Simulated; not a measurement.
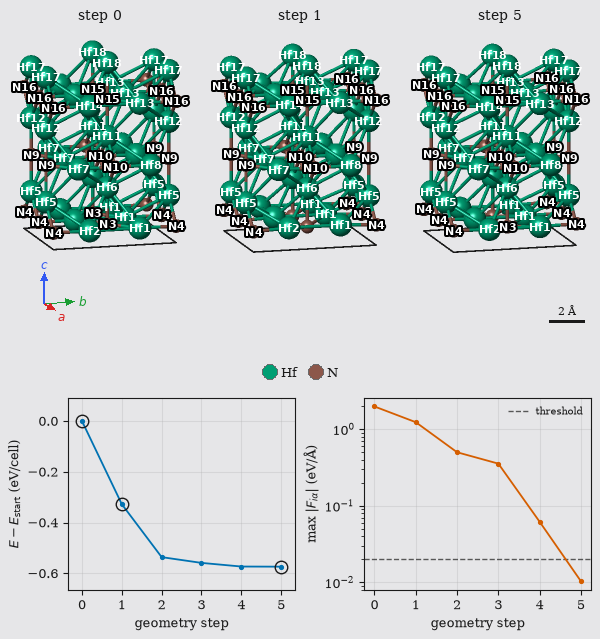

Frames of a relaxation of a slab of composition Hf2N (cut from the P4_2/mnm phase), marked on the history of the run. A ball-and-stick model of the 2 × 1 repeat of the cell, outlined in the plane, without the vacuum (origin shifted), seen slightly off an axis.

The slab is the (1 1 0) face of Hf2N.

Method: DFT PBEsol, scalar-relativistic, plane waves, PAW.

Input
```yaml
crystal:
  lattice:
    - [3.2274489607, 0.0, 0.0]
    - [0.0, 7.4890229864, 0.0]
    - [0.0, 0.0, 24.7017544579]
  atoms:
    - { symbol: Hf, position: [0.5, 0.7045366965, 0.3036221582] }
    - { symbol: Hf, position: [0.5, 0.2954633035, 0.3036221582] }
    - { symbol: "N", position: [0.0, 0.5, 0.3036221582] }
    - { symbol: "N", position: [0.5, 0.0, 0.3036221582] }
    - { symbol: Hf, position: [0.0, 0.0, 0.365633139] }
    - { symbol: Hf, position: [0.0, 0.5, 0.3932000655] }
    - { symbol: Hf, position: [0.5, 0.2045366965, 0.4552110463] }
    - { symbol: Hf, position: [0.5, 0.7954633035, 0.4552110463] }
    - { symbol: "N", position: [0.0, 0.0, 0.4552110463] }
    - { symbol: "N", position: [0.5, 0.5, 0.4552110463] }
    - { symbol: Hf, position: [0.0, 0.5, 0.5172220272] }
    - { symbol: Hf, position: [0.0, 0.0, 0.5447889537] }
    - { symbol: Hf, position: [0.5, 0.7045366965, 0.6067999345] }
    - { symbol: Hf, position: [0.5, 0.2954633035, 0.6067999345] }
    - { symbol: "N", position: [0.0, 0.5, 0.6067999345] }
    - { symbol: "N", position: [0.5, 0.0, 0.6067999345] }
    - { symbol: Hf, position: [0.0, 0.0, 0.6688109153] }
    - { symbol: Hf, position: [0.0, 0.5, 0.6963778418] }
basis:
  ecutwfc: 420
kpoints:
  mp_grid: { grid: [11, 5, 1] }
hamiltonian:
  xc: pbesol
scf:
  occupations: { method: gaussian, width: 0.1 }
output:
  forces: true
  eigenvalues: true
  write_density: true
  write_potential: true
  elf: true
  volumetric_format: npy
relax:
  adjacent_minimum: "off"
  f_tol: 0.02
  max_steps: 60
efield:
  axis: 3
  dipole_correction: true
  ramp_width: 0.04
```

Run as
```bash
dft run input.yaml --threads 4 --pin off --max-ram 9216MiB --backend cpu --events-out ev --progress --plain --runs-dir out
```

> What happens along the run?

After 5 geometry steps the energy has fallen by 0.574 eV per cell of the calculation. The largest force component goes from 2 to 0.01 eV/Å. Hf18 moves most relative to the structure's centre: 0.20 Å along the normal (−c). By element the largest moves are Hf 0.20 Å, N 0.15 Å. The cell doesn't change. Some distances before and after: N3–Hf6 2.213 → 2.350 Å, N15–Hf18 2.213 → 2.076 Å, Hf13–Hf18 3.138 → 3.022 Å, N4–Hf5 2.225 → 2.129 Å. Bond angles that change, for instance: Hf1–N3–Hf2 180.0° → 167.6°, Hf13–N16–Hf14 180.0° → 173.1°, Hf1–N3–Hf6 90.0° → 83.8°. The run took 14 min on 4 threads of Intel(R) Xeon(R) Processor @ 2.50GHz (Skylake/Cascade Lake) (shared host), peak memory 3.4 GiB. From step 0 to 1: Hf atoms move most (0.19 Å), energy −0.328 eV per cell of the calculation. From step 1 to 5: Hf atoms move most (0.10 Å), energy −0.246 eV per cell of the calculation.

```csv
step,"E − E(0), meV/atom","largest force component, eV/Å"
0,0.00,1.9825
1,-18.20,1.2363
2,-29.79,0.5007
3,-31.05,0.3556
4,-31.85,0.0619
5,-31.88,0.0104
```
